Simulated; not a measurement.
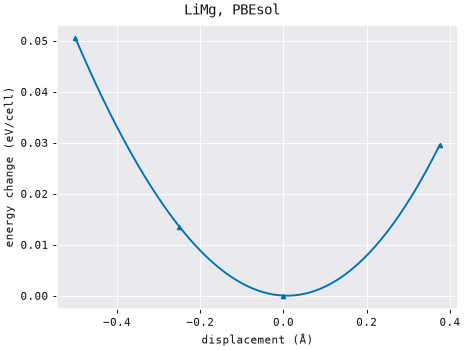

The plot gives the computed energy change against displacement for LiMg, space group R-3m (No. 166).

Structure:
```xyz
2
Lattice="1.5458 0.8924 5.0811 -1.5458 0.8924 5.0811 0.0000 -1.7849 5.0811" Properties=species:S:1:pos:R:3 pbc="T T T"
Li    0.0000    0.0000    0.0000
Mg    0.0000    0.0000    7.6216
```

Calculation: all atoms of one element of a crystal moved along a line, all else fixed, by plane-wave density functional theory with PAW datasets, free energies less that of the undisturbed cell; scalar-relativistic. Level: PBEsol, no spin polarisation.

| setting | value |
| --- | --- |
| wave cutoff | 420 eV |
| k mesh | 18×18×18 |
| occupations | Gaussian |
| smearing width | 0.15 eV |
| k shift | (0, 0, 0) (mesh steps) |
| start | as given |
| moved element | Mg |
| direction | (−0.5, −0.866, 0) (Cartesian unit vector) |

Q: Does the undistorted structure sit at the bottom of the curve?

A: Yes: the energy rises on both sides of the starting structure, which is therefore a minimum along this path.

Limits of the calculation: reference crystal is not relaxed.

Time and hardware: 4 of the runs behind this (PBEsol single point; inputs of 2 atoms) took 4.4 to 18 s of wall time each, on one thread (processor not recorded). The program was a development build.
